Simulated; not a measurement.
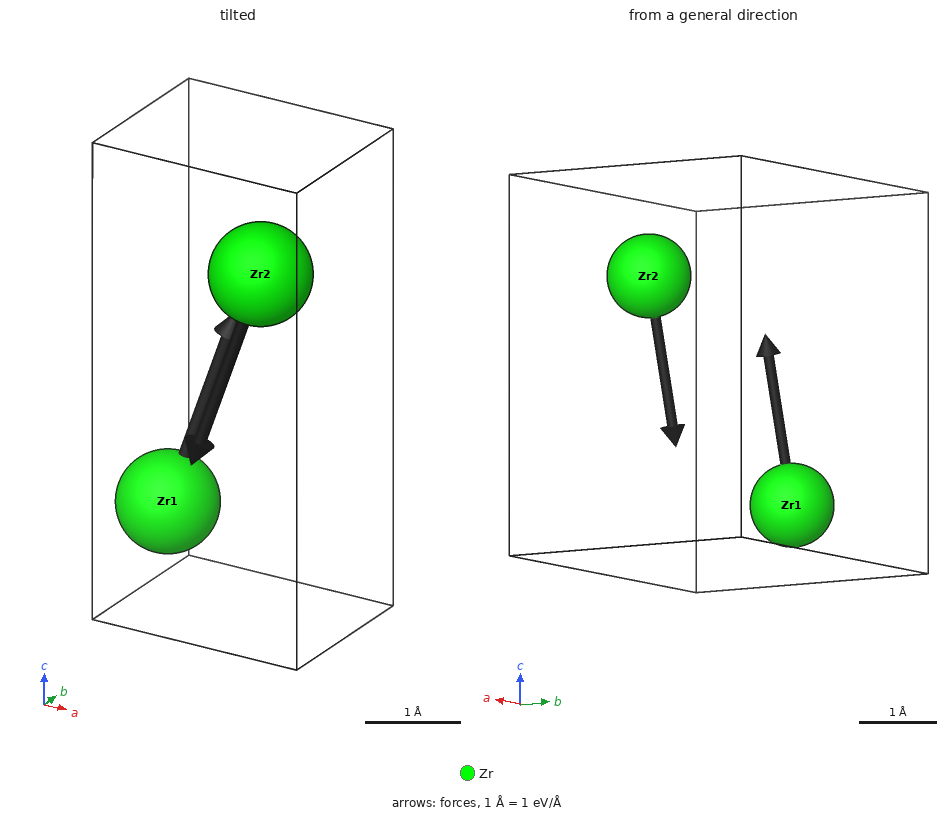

Shown here is a spheres-only view of the crystal, taken slightly off an axis and from a general direction. The simulation cell is outlined; an atom on or near a face, edge or corner is repeated at each equivalent position. The arrows are the computed forces on the atoms.

System: Zr. Calculation details: unnamed code, DFT PBE, scalar-relativistic, plane waves, PAW; plane-wave cutoff 420 eV, k-point mesh 18×18×10, Gaussian smearing of 0.15 eV, no spin polarisation.

Is the structure at rest?

Answer. No. The atoms still feel forces of up to about 1.8 eV/Å, far above a usual threshold of 0.01 to 0.03 eV/Å.

Where does the largest force act?

Answer. Zr1 and Zr2, about 1.8 eV/Å.

The cell started as a structure as deposited in the Crystallography Open Database. The cell was then strained or its atoms displaced on purpose. An electronic-structure calculation with the program was run on it.

The PBE single point behind this (2 atoms in its input) took 70 s (wall time) on one thread of Arm Neoverse V1, with a peak memory of 1.1 GiB. The host was shared, so the time is rough. The program was a development build.
